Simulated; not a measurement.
## Phonon calculation of GeSe₂

The run: phonon calculation of GeSe₂ (I-42d, 6 atoms in the cell). Method and program: DFT PBE, scalar-relativistic, plane waves, PAW, no spin polarisation.

The structure derives from an entry of the Crystallography Open Database. It belongs to a series of runs on one base structure; here: dielectric tensors at the zone centre.

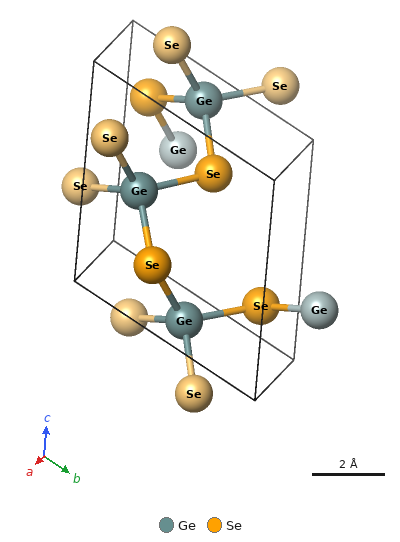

The structure (ball-and-stick view of the reduced cell, seen slightly off an axis; neighbours outside the cell are drawn fainter). An atom can appear more than once, as a periodic image. Near neighbours in the periodic cell (some may lie outside the picture): Ge has 4 Se at 2.40 Å; Se has 2 Ge at 2.40 Å.

## The input
```yaml
crystal:
  lattice:
    - [-3.0337171936, 3.0337171936, 4.8256831456]
    - [3.0337171936, -3.0337171936, 4.8256831456]
    - [3.0337171936, 3.0337171936, -4.8256831456]
  atoms:
    - { symbol: Ge, position: [0.5, 0.5, 0.0] }
    - { symbol: Ge, position: [0.25, 0.75, 0.5] }
    - { symbol: Se, position: [0.3750274924, 0.8587220912, -0.0162757884] }
    - { symbol: Se, position: [0.1412779088, 0.1250021204, 0.5163054012] }
    - { symbol: Se, position: [0.8749978796, 0.3913032808, 1.0162757884] }
    - { symbol: Se, position: [0.6086967192, 0.6249725076, 0.4836945988] }
basis:
  ecutwfc: 420
kpoints:
  mp_grid: { grid: [6, 6, 6] }
hamiltonian:
  xc: pbe
scf:
  occupations: { method: fixed }
output: {}
phonons:
  method: dfpt
  dielectric: true
  rigid_motions: translations
```

Run on 4 threads of Intel Xeon @ 2.50GHz (Skylake/Cascade Lake), 32 GiB of memory available, shared host.

Command:
```bash
dft run input.yaml --threads 4 --pin off --max-ram 10240MiB --backend cpu --events-out ev --progress --plain --runs-dir out
```

## Log
```
Engine: dft, x86_64-unknown-linux-gnu
Pseudopotentials: kind: paw
Pseudopotential: Ge, paw, valence charge 14, recommended cutoff 420 eV (normal), Ge.paw
Pseudopotential: Se, paw, valence charge 16, recommended cutoff 420 eV (normal), Se.paw
Functional definition: PBE
  parameter kappa = 0.804
  parameter beta = 0.06672455060314922
  exchange = pbe_x(kappa = kappa, mu = beta*pi^2/3)
  correlation = pbe_c(beta = beta)
Crystal: 6 atoms, lattice volume = 177.652 Å³
Basis set: ecut = 420 eV, 3433 PW (Γ), exchange–correlation on 90×90×90 points (8 copies of the dense FFT grid, shifted against one another)
Bands: 56, of which v1, the nominal top of the filled ones, is band 46 counted from 1 (45 counted from 0)
Symmetry: 4 space group operations
k-points: 112 of 216 (irreducible under 1 space group operation, time reversal used)
Non-local potential: Ge, projectors of the file, l = 0: 2, l = 1: 2, l = 2: 3, l = 3: 1
Non-local potential: Se, projectors of the file, l = 0: 2, l = 1: 2, l = 2: 3, l = 3: 1
PAW form: soft (Blöchl's): semilocal exchange-correlation on the pseudo side does not see the compensation charge
PAW one-centre angular grid: Ge, 590 points (default); XC on 64 Gauss nodes
PAW one-centre angular grid: Se, 590 points (default); XC on 64 Gauss nodes
Initial density: superposition of atomic densities (neutral atoms: chi_scale 0, normalization atom), corrected by the library's trained network
Initial wavefunctions: pseudopotential atomic-orbital guess
Functional: x = pbe(κ = 0.804, μ = 0.2195149727645171), c = pbe(β = 0.06672455060314922)
SCF iter   1: F=—  HF=-30467.831410 eV  |F-HF|=—  |Δ(HF+E_count)|=         —  Δρ=1.07e-3  dr2=1.77e-3  ethr=1.77e-3  ⟨swp⟩=5.0  Hψ=19773  notcnv=0  defer=896
preconditioner: auto → Resta (q_TF=auto, 2.445 Å⁻¹)  ε∞=3.4  [insulator: Δε(μ)=1.641 eV  Ē_g=10.079 eV  n_scr=50 (ndim 8)  ℏωp=15.8 eV  f_vac=0.172  ε∞_Penn≈3.4]
SCF iter   2: F=—  HF=-30467.830778 eV  |F-HF|=—  |Δ(HF+E_count)|=   6.31e-4  Δρ=6.60e-4  dr2=5.00e-4  ethr=1.92e-6  ⟨swp⟩=2.0  Hψ=10416  notcnv=0  defer=896
SCF iter   3: F=—  HF=-30467.831018 eV  |F-HF|=—  |Δ(HF+E_count)|=   2.40e-4  Δρ=2.68e-4  dr2=9.65e-5  ethr=5.43e-7  ⟨swp⟩=2.0  Hψ=9092  notcnv=0  defer=896
SCF iter   4: F=—  HF=-30467.831189 eV  |F-HF|=—  |Δ(HF+E_count)|=   1.71e-4  Δρ=8.48e-5  dr2=1.17e-5  ethr=1.05e-7  ⟨swp⟩=2.0  Hψ=7972  notcnv=0  defer=894
SCF iter   5: F=—  HF=-30467.831207 eV  |F-HF|=—  |Δ(HF+E_count)|=   1.79e-5  Δρ=3.09e-5  dr2=1.33e-6  ethr=1.27e-8  ⟨swp⟩=2.0  Hψ=8868  notcnv=0  defer=332
SCF iter   6: F=—  HF=-30467.831245 eV  |F-HF|=—  |Δ(HF+E_count)|=   3.82e-5  Δρ=8.56e-6  dr2=1.62e-7  ethr=1.45e-9  ⟨swp⟩=2.0  Hψ=11108  notcnv=0  defer=316
SCF iter   7: F=—  HF=-30467.831245 eV  |F-HF|=—  |Δ(HF+E_count)|=   9.51e-8  Δρ=2.84e-6  dr2=1.81e-8  ethr=1.76e-10  ⟨swp⟩=2.0  Hψ=11108  notcnv=0  defer=316
SCF iter   8: F=—  HF=-30467.831245 eV  |F-HF|=—  |Δ(HF+E_count)|=   3.12e-8  Δρ=9.36e-7  dr2=1.52e-9  ethr=1.97e-11  ⟨swp⟩=2.0  Hψ=11108  notcnv=0  defer=316
SCF iter   9: F=-30467.831245 eV  HF=-30467.831245 eV  |F-HF|=1.42e-10  |Δ(HF+E_count)|=   2.38e-9  Δρ=2.04e-7  dr2=9.48e-11  ethr=1.00e-12  ⟨swp⟩=10.9  Hψ=39513  notcnv=0
SCF 1 converged in 9 iterations: F = -30467.831245 eV  dr2 = 9.48e-11
  greatest PAW one-centre occupation: 1.000 electrons in one spin orbital (limit 2), on the Se atom at site 4 (counted from 0), in its partial waves of l = 2
NSCF: frozen V_eff on 4 k-points
DFPT response loops at Γ: preconditioner auto → none (the input reference at scf.mixing.eps_inf says where Resta's filter doesn't serve); β = 0.50; Broyden in place of MSR1
── the response to a field inside a basis, on 6×6×6 k-points: an SCF that follows is theirs, and a resumed run solves both again ──
Bands: 47, of which v1, the nominal top of the filled ones, is band 46 counted from 1 (45 counted from 0)
k-points: 35 of 216 (time reversal used)
Initial density: handed on by an earlier stage of this run
Initial wavefunctions: pseudopotential atomic-orbital guess (no wavefunctions were taken with the density)
Eigensolver: Dense (35 Hₖ)
SCF iter   1: F=—  HF=-30467.707467 eV  |F-HF|=—  |Δ(HF+E_count)|=         —  Δρ=2.73e-4  dr2=5.04e-5  ethr=1.00e-1
preconditioner: auto → Resta (q_TF=auto, 2.445 Å⁻¹)  ε∞=5.7  [insulator: Δε(μ)=1.752 eV  Ē_g=7.308 eV  n_scr=50 (ndim 8)  ℏωp=15.8 eV  f_vac=0.170  ε∞_Penn≈5.7]
SCF iter   2: F=—  HF=-30467.707538 eV  |F-HF|=—  |Δ(HF+E_count)|=   7.06e-5  Δρ=1.56e-4  dr2=1.90e-5  ethr=5.47e-8
SCF iter   3: F=—  HF=-30467.707573 eV  |F-HF|=—  |Δ(HF+E_count)|=   3.53e-5  Δρ=3.37e-5  dr2=1.79e-6  ethr=2.06e-8
SCF iter   4: F=—  HF=-30467.707574 eV  |F-HF|=—  |Δ(HF+E_count)|=   1.02e-6  Δρ=1.19e-5  dr2=2.66e-7  ethr=1.94e-9
SCF iter   5: F=-30467.707575 eV  HF=-30467.707575 eV  |F-HF|=7.64e-9  |Δ(HF+E_count)|=   4.92e-7  Δρ=3.57e-6  dr2=3.50e-8  ethr=2.89e-10
SCF 1 converged in 5 iterations: F = -30467.707575 eV  dr2 = 3.50e-8
  greatest PAW one-centre occupation: 1.000 electrons in one spin orbital (limit 2), on the Se atom at site 3 (counted from 0), in its partial waves of l = 2
DFPT response loops at Γ: mixed as the last ones told, above
SCF converged after 9 iterations
Free energy (F): -30467.831245 eV
Harris-Foulkes:  -30467.831245 eV  (|F-HF|=1.42e-10)
Internal energy: -30467.831245 eV  (E = F + TS)
E sigma→0 (E₀):  -30467.831245 eV
Fermi energy:    4.895314 eV
--- Per-component energies (eV) ---
  E_band       = -2087.985112
  E_kinetic    = 691.039169
  E_local      = -16760.736343  (includes V_loc(G=0)·N_el)
  E_nonlocal   = -1543.206233
  E_hartree    = 7897.931084
  E_xc         = -564.672159
  E_vxc        = -517.331518  (∫ρ·V_xc dr)
  E_paw        = -11687.063410  (= ΣΔE_a)
  E_vpaw       = 246.389246  (= ΣTr[D̂ρ^β])
  E_aug_tail   = -0.001687  (compensation charges beyond the density's cutoff)
  E_ewald      = -8501.121667
  E_smearing   = -0.000000  (= −TS)
  E_closure    = -0.000000  (closes the sum)
  Σ components = -30467.831245   (vs F -30467.831245, Δ=0.00e0)
--- Band table (eV; the first three rows and the last of 112) ---
  k-point 0: bands = ["-42.1285", "-42.1283", "-42.1283", "-42.1281", "-42.1276", "-42.1274", "-42.1273", "-42.1273", "-41.9779", "-41.9778", "-41.9778", "-41.9777", "-41.9220", "-41.9220", "-41.9219", "-41.9219", "-41.8908", "-41.8908", "-41.8908", "-41.8908", "-19.7483", "-19.7405", "-19.7405", "-19.7379", "-19.7292", "-19.7292", "-19.7119", "-19.7094", "-19.7085", "-19.7051", "-8.9360", "-7.1712", "-7.1712", "-6.8184", "-3.9467", "-0.8907", "0.6144", "0.6144", "1.4585", "1.8377", "3.2273", "3.2273", "3.3250", "4.5383", "4.5383", "4.8953", "6.5787", "7.3898", "7.6996", "9.2870", "9.2870", "9.8526", "11.4429", "11.6969", "11.6969", "12.6903"]
  k-point 1: bands = ["-42.1285", "-42.1284", "-42.1283", "-42.1281", "-42.1276", "-42.1274", "-42.1273", "-42.1273", "-41.9779", "-41.9778", "-41.9778", "-41.9777", "-41.9220", "-41.9220", "-41.9219", "-41.9219", "-41.8909", "-41.8908", "-41.8908", "-41.8908", "-19.7479", "-19.7415", "-19.7397", "-19.7369", "-19.7299", "-19.7298", "-19.7116", "-19.7090", "-19.7087", "-19.7053", "-8.8280", "-7.3259", "-7.1982", "-6.8744", "-3.7482", "-1.2055", "0.7197", "0.9106", "1.6307", "1.7547", "3.2471", "3.2539", "3.5188", "4.0977", "4.4622", "4.6352", "7.0058", "7.4446", "8.1128", "9.1019", "9.4059", "9.8977", "10.9938", "11.2029", "12.2985", "12.4340"]
  k-point 2: bands = ["-42.1285", "-42.1284", "-42.1283", "-42.1282", "-42.1275", "-42.1274", "-42.1274", "-42.1273", "-41.9779", "-41.9778", "-41.9778", "-41.9778", "-41.9220", "-41.9220", "-41.9219", "-41.9219", "-41.8909", "-41.8909", "-41.8908", "-41.8907", "-19.7469", "-19.7434", "-19.7376", "-19.7353", "-19.7318", "-19.7313", "-19.7110", "-19.7093", "-19.7079", "-19.7058", "-8.5290", "-7.6816", "-7.2297", "-7.0290", "-3.2486", "-1.8591", "1.0814", "1.3451", "1.5747", "2.0038", "2.8169", "3.2896", "3.9273", "4.1216", "4.3681", "4.4666", "7.0145", "7.1788", "8.5413", "9.1109", "9.3861", "9.7727", "10.1481", "11.3535", "12.0628", "12.4176"]
  k-point 111: bands = ["-42.1284", "-42.1284", "-42.1283", "-42.1283", "-42.1274", "-42.1274", "-42.1273", "-42.1273", "-41.9778", "-41.9778", "-41.9778", "-41.9778", "-41.9220", "-41.9220", "-41.9219", "-41.9219", "-41.8908", "-41.8908", "-41.8908", "-41.8908", "-19.7430", "-19.7429", "-19.7417", "-19.7417", "-19.7279", "-19.7279", "-19.7106", "-19.7106", "-19.7070", "-19.7070", "-8.1044", "-8.1041", "-7.2244", "-7.2244", "-2.4826", "-2.4824", "1.3327", "1.3327", "2.7906", "2.7909", "2.8848", "2.8848", "3.1307", "3.1311", "4.5325", "4.5325", "6.5358", "6.5360", "7.9556", "7.9556", "9.4579", "9.4582", "11.5152", "11.5152", "11.7174", "11.7181"]
--- Phonons (Γ-DFPT): 7 representative perturbations + reference, on 112 of 216 k-points (Σ response iterations 23) ---
  k mesh reduced under 1 symmetry operation, with k and −k counted as one. Each operation leaves every solved perturbation unchanged. A smaller set is not considered because the run solves the response to a homogeneous field
  ASR residual: 1.017e-4 → 0.000e0 eV/Å²; symmetrization residual: 3.836e-5 eV/Å²
  ASR residual per site (eV/Å²): 2.57e-5 1.02e-4 7.13e-5 7.13e-5 7.13e-5 7.13e-5
  Γ frequencies (cm⁻¹): 0.00 0.00 0.00 46.98 46.98 80.08 94.79 105.41 105.41 143.64 164.21 195.24 230.83 248.20 248.20 248.56 279.35 279.35
  ε∞ (high-frequency dielectric tensor):
        6.986287     0.000000     0.000000
        0.000000     6.986287     0.000000
        0.000000     0.000000     7.524041
  ε⁰ (static dielectric tensor: ions relaxed, cell fixed):
        9.976864     0.000000     0.000000
        0.000000     9.976864    -0.000000
        0.000000    -0.000000    11.177264
  ε⁰ − ε∞ (ionic part):
        2.990576     0.000000     0.000000
        0.000000     2.990576    -0.000000
        0.000000    -0.000000     3.653223
  softest optical mode at Γ: 46.98 cm⁻¹; the repairs (sum rule, projections) moved no ω² at Γ by more than (1.76 cm⁻¹)²
  Born effective charges Z* (e; rows j = field, columns β = displacement):
    site 0:
         2.81128    1.32696    0.00000
        -1.32696    2.81128    0.00000
         0.00000    0.00000    2.90026
    site 1:
         2.81116   -1.32714    0.00000
         1.32714    2.81116    0.00000
        -0.00000    0.00000    2.90112
    site 2:
        -0.94568   -0.00005   -0.00009
        -0.00014   -1.86554    0.54833
        -0.00001    0.53494   -1.45035
    site 3:
        -1.86554    0.00014   -0.54833
         0.00005   -0.94568   -0.00009
        -0.53494   -0.00001   -1.45035
    site 4:
        -0.94568   -0.00005    0.00009
        -0.00014   -1.86554   -0.54833
         0.00001   -0.53494   -1.45035
    site 5:
        -1.86554    0.00014    0.54833
         0.00005   -0.94568    0.00009
         0.53494    0.00001   -1.45035
  Z* charge neutrality: 8.939e-3 e pre-enforcement
  solved inside a basis spanned on kpoints, on 6×6×6 k-points, its susceptibility summed on 10×10×12: ε∞ is read to err by 3.0e-2, Z* by 2.1e-2 e (field_mesh: kpoints solves on kpoints); Z* is corrected for what the basis lacks
  optical modes at Γ without the LO–TO term, one row a degenerate level:
      ω (cm⁻¹)  modes    IR ((D/Å)²/amu)
         46.98      2             0.3886
         80.08      1             0.0000
         94.79      1             1.6380
        105.41      2             0.6590
        143.64      1             0.0000
        164.21      1             0.0000
        195.24      1             0.0000
        230.83      1             6.4998
        248.20      2            14.2910
        248.56      1             0.0000
        279.35      2             2.4037
  optical modes at Γ + LO–TO along q̂ = [1.0000, 0.0000, 0.0000]:
      ω (cm⁻¹)  modes    IR ((D/Å)²/amu)
         46.98      1             0.1943
         49.64      1             0.1146
         80.08      1             0.0000
         94.79      1             1.6380
        105.41      1             0.3295
        107.55      1             0.2133
        143.64      1             0.0000
        164.21      1             0.0000
        195.24      1             0.0000
        230.83      1             6.4998
        248.20      1             7.1455
        248.56      1             0.0000
        266.75      1             3.2606
        279.35      1             1.2018
        288.13      1             5.2826
  optical modes at Γ + LO–TO along q̂ = [0.0000, 1.0000, 0.0000]:
      ω (cm⁻¹)  modes    IR ((D/Å)²/amu)
         46.98      1             0.1943
         49.64      1             0.1146
         80.08      1             0.0000
         94.79      1             1.6380
        105.41      1             0.3295
        107.55      1             0.2133
        143.64      1             0.0000
        164.21      1             0.0000
        195.24      1             0.0000
        230.83      1             6.4998
        248.20      1             7.1455
        248.56      1             0.0000
        266.75      1             3.2606
        279.35      1             1.2018
        288.13      1             5.2826
  optical modes at Γ + LO–TO along q̂ = [0.0000, 0.0000, 1.0000]:
      ω (cm⁻¹)  modes    IR ((D/Å)²/amu)
         46.98      2             0.3886
         80.08      1             0.0000
        105.28      1             1.0452
        105.41      2             0.6590
        143.64      1             0.0000
        164.21      1             0.0000
        195.24      1             0.0000
        248.20      2            14.2910
        248.56      1             0.0000
        253.31      1             7.0927
        279.35      2             2.4037
```

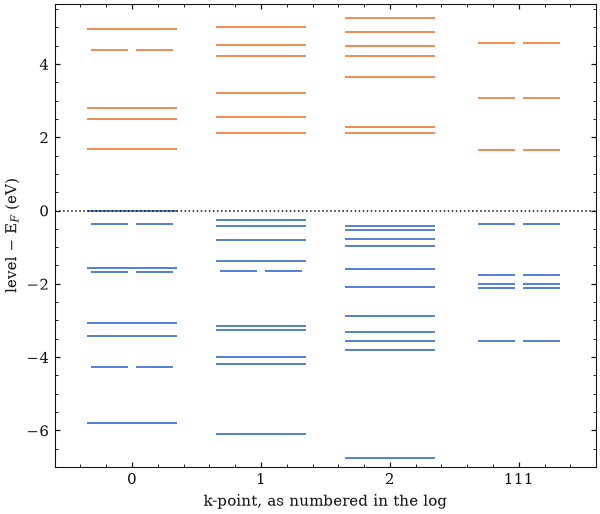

Kohn–Sham levels near the Fermi level (dotted) at the few k-points that the log prints; levels within 0.02 eV of each other stand side by side. Among these points the highest filled and lowest empty levels are 1.64 eV apart, which is the gap on the mesh.

## Key numbers

- outcome: converged
- space group (tolerance 0.01 Å): I-42d (122)
- electrons treated: 92
- free energy: −30467.8312 eV
- Fermi energy: 4.895 eV
- gap on the k-point mesh: 1.64 eV
- ε∞ (xx, yy, zz): 6.99, 6.99, 7.52
- wall time: 7.1 min (CPU time 27 min)
- peak memory: 4.3 GiB
